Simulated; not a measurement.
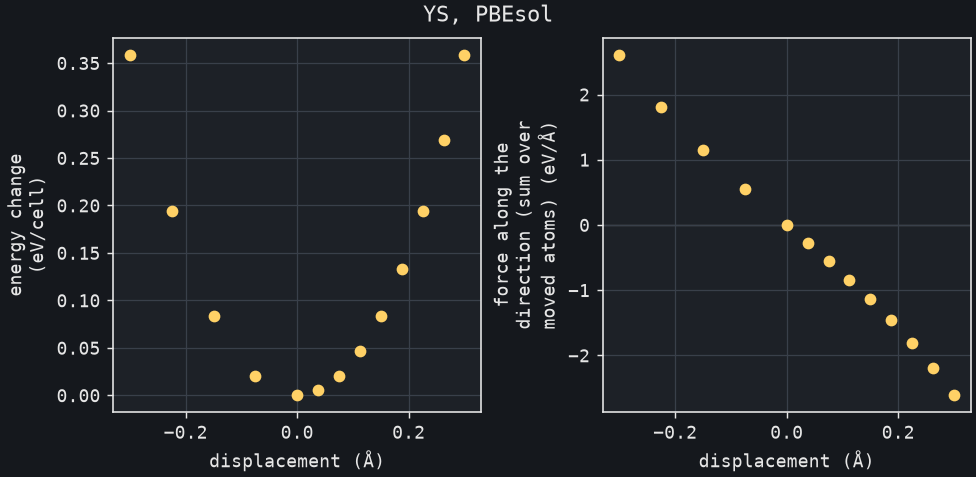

The figure shows the energy change and force along the direction (sum over moved atoms) against displacement for YS, space group Fm-3m (No. 225).

The given structure:
```yaml
crystal:
  lattice:
    - [0.00000, 2.74365, 2.74365]
    - [2.74365, 0.00000, 2.74365]
    - [2.74365, 2.74365, 0.00000]
  atoms:
    - { symbol: Y, position: [0.50000, 0.50000, 0.50000] }
    - { symbol: S, position: [0.00000, 0.00000, 0.00000] }
```

How it was computed, with an electronic-structure code: all atoms of one element of a crystal moved along a line, all else fixed, by plane-wave density functional theory with PAW datasets, free energies less that of the undisturbed cell; scalar-relativistic. Level: PBEsol, no spin polarisation.

- wave cutoff: 420 eV
- k mesh: 16×16×16
- occupations: Gaussian
- smearing width: 0.15 eV
- k shift: (0, 0, 0) (mesh steps)
- start: as given
- moved element: Y
- direction: (0, 0, −1) (Cartesian unit vector)

The points at displacement −0.225, −0.075, 0.15 and 0.3 follow from computed ones by symmetry.

Q: Is the starting structure at a minimum along this coordinate?

A: Yes: the energy rises on both sides of the starting structure, which is therefore a minimum along this path.

Q: Read off the course of the force along the direction (sum over moved atoms).

A: It falls from 2.61 eV/Å at displacement −0.3000 Å to −2.61 eV/Å at 0.3000 Å, and changes sign near 0.000 Å.

Note: no spin polarisation, a magnetic state may lie lower; reference crystal is not relaxed.

The computed values:

```csv
displacement (Å),energy change (eV/cell),force along the direction (sum over moved atoms) (eV/Å)
-0.3000,0.3589,2.61
-0.2250,0.1941,1.81
-0.1500,0.0839,1.14
-0.0750,0.0206,0.55
0.0000,0.0000,0.00
0.0375,0.0051,-0.27
0.0750,0.0206,-0.55
0.1125,0.0468,-0.84
0.1500,0.0839,-1.14
0.1875,0.1327,-1.46
0.2250,0.1941,-1.81
0.2625,0.2690,-2.19
0.3000,0.3589,-2.61
```

Time and hardware: 9 of the runs behind this (PBEsol single point; inputs of 2 atoms) needed 5 to 29 s of wall time each (median 17 s), on one thread of Arm Neoverse V1. Launch command: `dft run input.yaml --threads 1 --pin off --max-ram 2560MiB --backend cpu --events-out ev --progress --plain --runs-dir out`. The hosts were shared, and the program was a development build.
